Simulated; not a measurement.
# TiO2 (Anatase) (I4_1/amd): further runs

Aim: see how the results for TiO2 (Anatase) move with the level of theory and the settings. Levels: HSE06, PBE0. Tasks: band structure.

Everything below comes from runs of the program. Logs are shortened: lines on timing, memory, paths and dates and some standing lists are left out, and cuts for length are marked.

## 1. Starting point

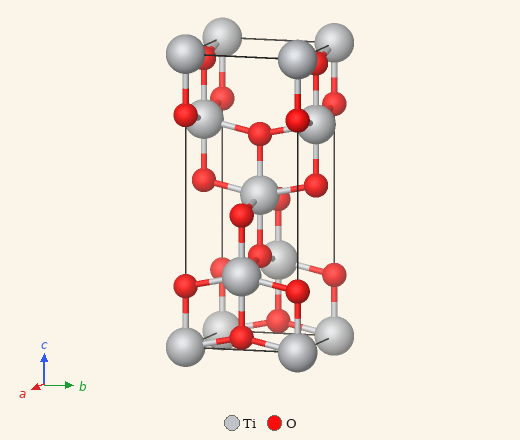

The structure, seen slightly off an axis (titanium light grey, oxygen red).

## 2. Band structure, HSE06

The input, input:

```
crystal:
  lattice:
    - [-1.8921, 1.8921, 4.7573]
    - [1.8921, -1.8921, 4.7573]
    - [1.8921, 1.8921, -4.7573]
  atoms:
    - { symbol: Ti, position: [0.75, 0.25, 0.5] }
    - { symbol: Ti, position: [0.0, 0.0, 0.0] }
    - { symbol: O, position: [0.7919, 0.7919, 0.0] }
    - { symbol: O, position: [0.5419, 0.0419, 0.5] }
    - { symbol: O, position: [0.9581, 0.4581, 0.5] }
    - { symbol: O, position: [0.2081, 0.2081, 0.0] }
hamiltonian:
  xc: hse06
  pseudopotentials: { kind: paw }
kpoints:
  mp_grid: { grid: [8, 8, 8] }
  band_path:
    path:
      - [[0.0, 0.0, 0.0], [-0.5, 0.5, 0.0], [-0.5, 0.5, -0.0790928267], [-0.2895464134, 0.2895464134, -0.2895464134], [0.0, 0.0, 0.0], [0.5, 0.5, -0.5], [0.2895464134, 0.7104535866, -0.7104535866], [0.0, 0.5, -0.5], [-0.25, 0.75, -0.25], [0.0790928267, 0.9209071733, -0.5], [0.5, 0.5, -0.5]]
      - [[-0.5, 0.5, 0.0], [-0.25, 0.75, -0.25]]
    npoints: 4
scf:
  occupations: { method: fermi_dirac, width: 0.05 }
  n_extra_bands: 15
output:
  forces: true
  stress: true
  eigenvalues: true
  fatbands: false
```

Potentials or basis: built-in PAW.

The log of the run:

```text
Warning: output.stress: scf.convergence.dr2_threshold = 1e-7 eV (the SCF's general default) is looser than the 6e-10 eV advised for a printed stress (1e-10 eV for each atom of the cell: 6). What an SCF threshold leaves in a stress goes as its square root, and in the free energy as the threshold itself, and one threshold admits the most on a small cell: of the crystals measured, under no hybrid functional and no lock of the moments, on runs that ended without the residual-converged pass, on stresses that held no estimate of that error, the worst erred by over 100 MPa in a component at 1e-7 eV an atom and by under 5 at 1e-10. Set scf.convergence.dr2_threshold to 6e-10 eV or tighter. The threshold is an SCF's pass mark: one that does not reach it within its budget of iterations ends unconverged, or closes short of it on a stop that the run arms, and scf.convergence.dr2_threshold's page says what that costs each kind of run
Warning: output.stress: scf.exx.energy_threshold = 1e-6 eV is looser than the 6e-8 eV advised for a stress under a hybrid functional (1e-8 eV for each atom of the cell: 6). Every SCF of the exchange loop can meet its threshold on dr2 while the loop round them stops early: no threshold on dr2 bounds what that leaves in the stress. Set scf.exx.energy_threshold to 6e-8 eV or tighter. The threshold is the loop's pass mark: a loop that does not reach it within its budget of cycles ends unconverged, and scf.exx.energy_threshold's page has the law
basis.fft_grid_basis auto: the FFT boxes are laid along the combinations [[1, 0, 1], [0, 1, 1], [0, 0, 1]] of the cell's own vectors, 3.784, 3.784 and 5.458 Å long. The dense box has 27×27×40 points. Along the cell's own vectors, as sized, it would have 40×40×40, 2.19 times as many. Of the 16 symmetry operations that the crystal satisfies within crystal.symmetry.tolerance (time reversal apart; of a slab, those that keep its plane) the dense box along the cell's own vectors carries 16, and the one as laid loses 14 of those. basis.fft_grid_basis: typed keeps the cell's own vectors: state it where this run's energies or levels are differenced outside the engine with another run's, or held beside a run that keeps those vectors.
scf.n_extra_bands = 15 over 24 filled bands (N_el = 48.0): the run solves 39 bands
GPUs: using 1 of 1 available (devices: 1).
Engine: dft, x86_64-unknown-linux-gnu
Pseudopotentials: kind: paw
Pseudopotential: Ti, paw, valence charge 12, recommended cutoff 420 eV (normal), Ti.paw
Pseudopotential: O, paw, valence charge 6, recommended cutoff 420 eV (normal), O.paw
Functional definition: HSE06
  parameter a = 0.25
  parameter omega = 0.11/bohr
  exchange = pbe_x - a*pbe_x_sr(omega) + a*exact_x_sr(omega)
  correlation = pbe_c
device memory: the entry about to start is reckoned to put 2.1 GiB on a device that reports 72.1 GiB free (of which the cap on the GPU budget leaves the run 18.0 GiB)
GPU FFT provider: cuFFT
GPU libraries: cuBLAS 13.8.2, cuFFT 12.4.0, cuSOLVER 12.3.4
Crystal: 6 atoms, lattice volume = 68.125 Å³
Basis set: ecut = 420 eV, 1315 PW (Γ), FFT grids on a1+a3, a2+a3, a3, exchange–correlation on 54×54×80 points (8 copies of the dense FFT grid, shifted against one another)
Bands: 39, of which v1, the nominal top of the filled ones, is band 24 counted from 1 (23 counted from 0)
Symmetry: 16 space group operations
Space group: I41/amd (ITA 141), of the structure as read, at distance tolerance 4.1e-5 Å
k-points: 59 of 512
Non-local potential: Ti, projectors of the file, l = 0: 3, l = 1: 2, l = 2: 3, l = 3: 1
Non-local potential: O, projectors of the file, l = 0: 2, l = 1: 2, l = 2: 1
PAW form: soft (Blöchl's): semilocal exchange-correlation on the pseudo side does not see the compensation charge
[... 57 lines left out ...]
Stability not checked: this state was not tested for a lower state beside it, because the functional holds exact exchange (a hybrid, or Hartree-Fock), whose exchange loop this test does not read (fock_operator; see scf.lower_state_search)
Free energy (F): -7276.006116 eV
Frozen-core exchange: fock
Harris-Foulkes:  -7276.006116 eV  (|F-HF|=1.76e-10)
Internal energy: -7276.006116 eV  (E = F + TS)
E sigma→0 (E₀):  -7276.006116 eV
Fermi energy:    8.184281 eV
--- Per-component energies (eV) ---
  E_band       = -570.642605
  E_kinetic    = 1250.760796
  E_local      = -3547.552029  (includes V_loc(G=0)·N_el)
  E_nonlocal   = 185.461090
  E_hartree    = 1370.351903
  E_xc         = -396.715317
  E_vxc        = -498.018771  (∫ρ·V_xc dr)
  E_exx        = -157.119372  (= α·E_x^exact, valence–valence)
  E_paw        = -2658.557100  (= ΣΔE_a)
  E_vpaw       = -387.768676  (= ΣTr[D̂ρ^β])
  E_aug_tail   = 0.009982  (compensation charges beyond the density's cutoff)
  E_ewald      = -3322.195552
  E_core_change = -0.450516  (= ΣΔE_core)
  E_smearing   = -0.000000  (= −TS)
  E_closure    = -0.000001  (closes the sum)
  Σ components = -7276.006116   (vs F -7276.006116, Δ=0.00e0)
--- Forces (eV/Å), atoms counted from 1 ---
  atom   1  Ti     0.00000000     0.00000000     0.00000000
  atom   2  Ti    -0.00000000     0.00000000    -0.00000000
  atom   3  O      0.00000000     0.00000000     0.15735452
  atom   4  O     -0.00000000     0.00000000     0.15735452
  atom   5  O     -0.00000000     0.00000000    -0.15735452
  atom   6  O      0.00000000     0.00000000    -0.15735452
  max |Σ_I F_I| component: 2.78e-17 eV/Å
--- Stress (GPa, compression-positive) ---
       -2.196989      -0.000000       0.000000
       -0.000000      -2.196989      -0.000000
        0.000000      -0.000000      -1.904093
  P = ⅓ Tr σ = -2.0994 GPa (-20.994 kbar)
--- Band table (eV; the first three rows and the last of 59) ---
  k-point 0: bands = ["-54.2859", "-54.2217", "-29.1329", "-28.8787", "-28.8787", "-28.8026", "-28.8026", "-28.6950", "-13.0535", "-11.9601", "-11.7997", "-11.4415", "1.9845", "2.1721", "2.1721", "2.5453", "4.0459", "4.0531", "4.0531", "5.4945", "5.5326", "5.5326", "5.8338", "5.8338", "9.9510", "10.8174", "12.0307", "12.0307", "12.0893", "12.0893", "12.9000", "13.2237", "13.2819", "14.2610", "15.5197", "20.2148", "21.4520", "24.3894", "24.3894"]
  k-point 1: bands = ["-54.2829", "-54.2235", "-29.1308", "-28.9087", "-28.8883", "-28.8188", "-28.8019", "-28.6899", "-12.8930", "-11.8621", "-11.7309", "-11.3936", "1.8225", "1.9530", "1.9740", "2.5782", "3.7481", "4.1610", "4.2160", "5.1288", "5.1483", "5.1814", "5.5485", "6.0053", "10.5842", "10.9082", "11.3813", "11.7945", "11.8012", "12.0517", "13.4869", "13.7673", "14.0037", "14.5288", "16.1016", "20.3805", "21.5001", "22.8919", "25.0956"]
  k-point 2: bands = ["-54.2745", "-54.2290", "-29.1256", "-28.9743", "-28.9102", "-28.8584", "-28.7943", "-28.6901", "-12.4719", "-11.6398", "-11.5532", "-11.2822", "1.3013", "1.6036", "1.8525", "2.7844", "3.2017", "3.5496", "3.7883", "4.1466", "4.2847", "5.2878", "5.6598", "6.0758", "10.9524", "11.0487", "11.5214", "11.7618", "11.7665", "12.4152", "13.8036", "14.8295", "14.9282", "14.9628", "17.4803", "20.7587", "21.2117", "21.8156", "23.7757"]
  k-point 58: bands = ["-54.2539", "-54.2539", "-28.9180", "-28.9180", "-28.9075", "-28.9075", "-28.7734", "-28.7734", "-12.4204", "-12.4204", "-11.7333", "-11.7333", "2.2499", "2.2499", "2.2741", "2.2741", "4.1242", "4.1242", "4.8376", "4.8376", "4.9330", "4.9330", "6.2085", "6.2085", "10.3683", "10.3683", "11.8757", "11.8757", "12.2722", "12.2722", "12.8450", "12.8450", "13.7516", "13.7516", "17.5871", "17.5871", "24.0833", "24.0833", "24.9713"]
```

Run time: 5.9 min. Hardware: 1 × NVIDIA H100 80GB HBM3 with 2 threads of AMD EPYC 7R13 (Zen 3), shared host; peak memory 6.7 GiB.

Results:

```yaml
Free_energy: -7276.0061 eV
Pressure: -2.1 GPa
Largest_force: 0.157 eV/Å
Band_gap_on_the_k_mesh: 3.66 eV, indirect (least direct gap 3.98 eV)
Band_gap_along_the_path: 3.66 eV, indirect (least direct gap 3.98 eV)
```

Forces on the atoms (eV/Å):
```
Ti   0.000  0.000  0.000
Ti   0.000  0.000  0.000
O    0.000  0.000  0.157
O    0.000  0.000  0.157
O    0.000  0.000 -0.157
O    0.000  0.000 -0.157
```

Levels at the corners of the path, in eV from the valence-band top:
```
point  band 20  band 21  band 22  band 23  band 24  band 25  band 26  band 27  band 28  band 29
    Γ    -0.80    -0.76    -0.76    -0.46    -0.46     3.66     4.52     5.74     5.74     5.80
    X    -2.87    -2.18    -2.18    -0.01    -0.01     5.06     5.06     5.55     5.55     6.79
    Y    -2.99    -2.01    -2.01    -0.05    -0.05     5.02     5.02     5.49     5.49     6.66
    S    -1.95    -1.27    -0.99    -0.94    -0.88     4.86     5.24     5.26     5.36     6.04
    Γ    -0.80    -0.76    -0.76    -0.46    -0.46     3.66     4.52     5.74     5.74     5.80
    Z    -1.46    -1.36    -1.36    -0.08    -0.08     4.08     4.08     5.58     5.58     5.98
   S1    -1.95    -1.27    -0.99    -0.94    -0.88     4.86     5.24     5.26     5.36     6.04
    N    -2.12    -2.06    -0.99    -0.90    -0.67     4.94     5.26     5.26     5.41     6.08
    P    -3.25    -1.69    -1.69    -0.20    -0.20     5.30     5.30     5.31     5.31     6.78
   Y1    -2.99    -2.01    -2.01    -0.05    -0.05     5.02     5.02     5.49     5.49     6.66
    Z    -1.46    -1.36    -1.36    -0.08    -0.08     4.08     4.08     5.58     5.58     5.98
    X    -2.87    -2.18    -2.18    -0.01    -0.01     5.06     5.06     5.55     5.55     6.79
    P    -3.25    -1.69    -1.69    -0.20    -0.20     5.30     5.30     5.31     5.31     6.78
```

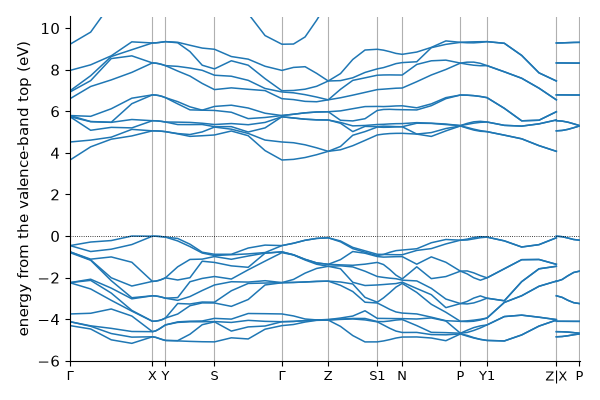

Bands along the path. Deeper bands lie below the picture.

Caveat: the pressure holds a Pulay correction of +0.5 GPa for the finite cutoff; the thresholds are loose for stress.

## 3. Band structure, PBE0

input, as its differences from that of step 2:

```diff
@@ -13,3 +13,3 @@
 hamiltonian:
-  xc: hse06
+  xc: pbe0
   pseudopotentials: { kind: paw }
```

Potentials or basis: built-in PAW.

The log of the run:

```text
Warning: output.stress: scf.convergence.dr2_threshold = 1e-7 eV (the SCF's general default) is looser than the 6e-10 eV advised for a printed stress (1e-10 eV for each atom of the cell: 6). What an SCF threshold leaves in a stress goes as its square root, and in the free energy as the threshold itself, and one threshold admits the most on a small cell: of the crystals measured, under no hybrid functional and no lock of the moments, on runs that ended without the residual-converged pass, on stresses that held no estimate of that error, the worst erred by over 100 MPa in a component at 1e-7 eV an atom and by under 5 at 1e-10. Set scf.convergence.dr2_threshold to 6e-10 eV or tighter. The threshold is an SCF's pass mark: one that does not reach it within its budget of iterations ends unconverged, or closes short of it on a stop that the run arms, and scf.convergence.dr2_threshold's page says what that costs each kind of run
Warning: output.stress: scf.exx.energy_threshold = 1e-6 eV is looser than the 6e-8 eV advised for a stress under a hybrid functional (1e-8 eV for each atom of the cell: 6). Every SCF of the exchange loop can meet its threshold on dr2 while the loop round them stops early: no threshold on dr2 bounds what that leaves in the stress. Set scf.exx.energy_threshold to 6e-8 eV or tighter. The threshold is the loop's pass mark: a loop that does not reach it within its budget of cycles ends unconverged, and scf.exx.energy_threshold's page has the law
basis.fft_grid_basis auto: the FFT boxes are laid along the combinations [[1, 0, 1], [0, 1, 1], [0, 0, 1]] of the cell's own vectors, 3.784, 3.784 and 5.458 Å long. The dense box has 27×27×40 points. Along the cell's own vectors, as sized, it would have 40×40×40, 2.19 times as many. Of the 16 symmetry operations that the crystal satisfies within crystal.symmetry.tolerance (time reversal apart; of a slab, those that keep its plane) the dense box along the cell's own vectors carries 16, and the one as laid loses 14 of those. basis.fft_grid_basis: typed keeps the cell's own vectors: state it where this run's energies or levels are differenced outside the engine with another run's, or held beside a run that keeps those vectors.
scf.n_extra_bands = 15 over 24 filled bands (N_el = 48.0): the run solves 39 bands
GPUs: using 1 of 1 available (devices: 1).
[... 4 set-up lines as earlier in the session ...]
Functional definition: PBE0
[... 1 set-up line as earlier in the session ...]
  parameter kappa = 0.804
  parameter beta = 0.06672455060314922
  exchange = (1 - a)*pbe_x(kappa = kappa, mu = beta*pi^2/3) + a*exact_x
  correlation = pbe_c(beta = beta)
device memory: the entry about to start is reckoned to put 2.1 GiB on a device that reports 66.3 GiB free (of which the cap on the GPU budget leaves the run 18.0 GiB)
GPU FFT provider: cuFFT
[... 82 lines left out ...]
  E_vxc        = -482.999903  (∫ρ·V_xc dr)
  E_exx        = -177.103196  (= α·E_x^exact, valence–valence)
  E_paw        = -2654.500101  (= ΣΔE_a)
  E_vpaw       = -382.657425  (= ΣTr[D̂ρ^β])
  E_aug_tail   = 0.009998  (compensation charges beyond the density's cutoff)
  E_ewald      = -3322.195552
  E_core_change = -0.436295  (= ΣΔE_core)
  E_smearing   = -0.000000  (= −TS)
  E_closure    = -0.000000  (closes the sum)
  Σ components = -7276.824887   (vs F -7276.824887, Δ=0.00e0)
--- Forces (eV/Å), atoms counted from 1 ---
  atom   1  Ti    -0.00000000    -0.00000000     0.00000000
  atom   2  Ti     0.00000000     0.00000000    -0.00000000
  atom   3  O      0.00000000    -0.00000000     0.15754510
  atom   4  O     -0.00000000    -0.00000000     0.15754510
  atom   5  O     -0.00000000     0.00000000    -0.15754510
  atom   6  O      0.00000000     0.00000000    -0.15754510
  max |Σ_I F_I| component: 2.78e-17 eV/Å
--- Stress (GPa, compression-positive) ---
       -2.306067      -0.000000       0.000000
       -0.000000      -2.306067      -0.000000
        0.000000      -0.000000      -2.014916
  P = ⅓ Tr σ = -2.2090 GPa (-22.090 kbar)
--- Band table (eV; the first three rows and the last of 59) ---
  k-point 0: bands = ["-54.7403", "-54.6760", "-29.5760", "-29.3216", "-29.3216", "-29.2457", "-29.2457", "-29.1385", "-13.4721", "-12.3751", "-12.2135", "-11.8553", "1.5665", "1.7604", "1.7604", "2.1278", "3.6321", "3.6460", "3.6460", "5.1001", "5.1423", "5.1423", "5.4478", "5.4478", "10.2992", "11.1881", "12.4122", "12.4122", "12.4724", "12.4724", "13.2662", "13.6029", "13.6628", "14.6255", "15.8818", "20.5722", "21.8058", "24.7545", "24.7545"]
  k-point 1: bands = ["-54.7372", "-54.6779", "-29.5739", "-29.3516", "-29.3312", "-29.2619", "-29.2451", "-29.1335", "-13.3112", "-12.2769", "-12.1447", "-11.8073", "1.4058", "1.5337", "1.5607", "2.1605", "3.3366", "3.7538", "3.8072", "4.7297", "4.7547", "4.7873", "5.1558", "5.6190", "10.9465", "11.2789", "11.7526", "12.1716", "12.1793", "12.4336", "13.8692", "14.1467", "14.3900", "14.8994", "16.4651", "20.7376", "21.8556", "23.2555", "25.4640"]
  k-point 2: bands = ["-54.7289", "-54.6834", "-29.5687", "-29.4171", "-29.3533", "-29.3015", "-29.2376", "-29.1338", "-12.8891", "-12.0541", "-11.9668", "-11.6958", "0.8795", "1.1880", "1.4292", "2.3671", "2.7846", "3.1397", "3.3706", "3.7442", "3.8803", "4.8893", "5.2711", "5.6829", "11.3211", "11.4178", "11.8981", "12.1417", "12.1464", "12.8003", "14.1864", "15.2174", "15.3101", "15.3525", "17.8446", "21.1156", "21.5736", "22.1738", "24.1556"]
  k-point 58: bands = ["-54.7083", "-54.7083", "-29.3613", "-29.3613", "-29.3504", "-29.3504", "-29.2165", "-29.2165", "-12.8368", "-12.8368", "-12.1478", "-12.1478", "1.8321", "1.8321", "1.8642", "1.8642", "3.7178", "3.7178", "4.4342", "4.4342", "4.5353", "4.5353", "5.8246", "5.8246", "10.7286", "10.7286", "12.2558", "12.2558", "12.6579", "12.6579", "13.2186", "13.2186", "14.1242", "14.1242", "17.9460", "17.9460", "24.4508", "24.4508", "25.3344"]
```

bands.tsv:

```text
[... 67 lines left out ...]
7.262283	-62.866002	-62.866002	-37.694572	-37.694572	-37.532067	-37.532067	-37.344910	-37.344910	-20.151432	-20.151432	-19.779167	-19.779167	-6.999872	-6.999872	-6.964492	-6.964492	-6.398696	-6.398696	-5.533392	-5.533392	-3.959074	-3.959074	-2.467201	-2.467201	3.806084	3.806084	3.824709	3.824709	5.306603	5.306603	6.836636	6.836636	7.837556	7.837556	12.447337	12.447337	12.873580	12.873580	16.516655
```

Wall time 5.8 min (1 × NVIDIA H100 80GB HBM3 with 2 threads of AMD EPYC 7R13 (Zen 3), shared host); peak memory 6.7 GiB.

What came out:

* Free energy: -7276.8249 eV
* Pressure: -2.2 GPa
* Largest force: 0.158 eV/Å
* Band gap on the k mesh: 4.40 eV, indirect (least direct gap 4.72 eV)
* Band gap along the path: 4.40 eV, indirect (least direct gap 4.72 eV)

Forces on the atoms (eV/Å):
```
Ti   0.000  0.000  0.000
Ti   0.000  0.000  0.000
O    0.000  0.000  0.158
O    0.000  0.000  0.158
O    0.000  0.000 -0.158
O    0.000  0.000 -0.158
```

Stress tensor (GPa, compression positive):
```
-2.31  0.00  0.00
 0.00 -2.31  0.00
 0.00  0.00 -2.01
```

Levels at the corners of the path, in eV from the valence-band top:
| point | band 20 | band 21 | band 22 | band 23 | band 24 | band 25 | band 26 | band 27 | band 28 | band 29 |
| --- | --- | --- | --- | --- | --- | --- | --- | --- | --- | --- |
| Γ | -0.80 | -0.76 | -0.76 | -0.45 | -0.45 | 4.40 | 5.29 | 6.51 | 6.51 | 6.57 |
| X | -2.89 | -2.20 | -2.20 | -0.01 | -0.01 | 5.83 | 5.83 | 6.33 | 6.33 | 7.58 |
| Y | -3.01 | -2.03 | -2.03 | -0.05 | -0.05 | 5.79 | 5.79 | 6.26 | 6.26 | 7.44 |
| S | -1.96 | -1.28 | -0.99 | -0.95 | -0.88 | 5.63 | 6.01 | 6.03 | 6.14 | 6.82 |
| Γ | -0.80 | -0.76 | -0.76 | -0.45 | -0.45 | 4.40 | 5.29 | 6.51 | 6.51 | 6.57 |
| Z | -1.47 | -1.36 | -1.36 | -0.08 | -0.08 | 4.83 | 4.83 | 6.36 | 6.36 | 6.76 |
| S1 | -1.96 | -1.28 | -0.99 | -0.95 | -0.88 | 5.63 | 6.01 | 6.03 | 6.14 | 6.82 |
| N | -2.14 | -2.08 | -1.00 | -0.90 | -0.67 | 5.71 | 6.03 | 6.03 | 6.18 | 6.86 |
| P | -3.27 | -1.70 | -1.70 | -0.21 | -0.21 | 6.07 | 6.07 | 6.09 | 6.09 | 7.57 |
| Y1 | -3.01 | -2.03 | -2.03 | -0.05 | -0.05 | 5.79 | 5.79 | 6.26 | 6.26 | 7.44 |
| Z | -1.47 | -1.36 | -1.36 | -0.08 | -0.08 | 4.83 | 4.83 | 6.36 | 6.36 | 6.76 |
| X | -2.89 | -2.20 | -2.20 | -0.01 | -0.01 | 5.83 | 5.83 | 6.33 | 6.33 | 7.58 |
| P | -3.27 | -1.70 | -1.70 | -0.21 | -0.21 | 6.07 | 6.07 | 6.09 | 6.09 | 7.57 |

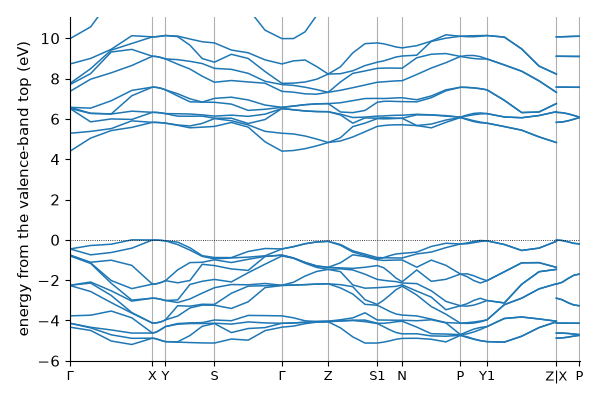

Bands along the path. Deeper bands lie below the picture.

Caveat: the pressure holds a Pulay correction of +0.5 GPa for the finite cutoff; the thresholds are loose for stress.
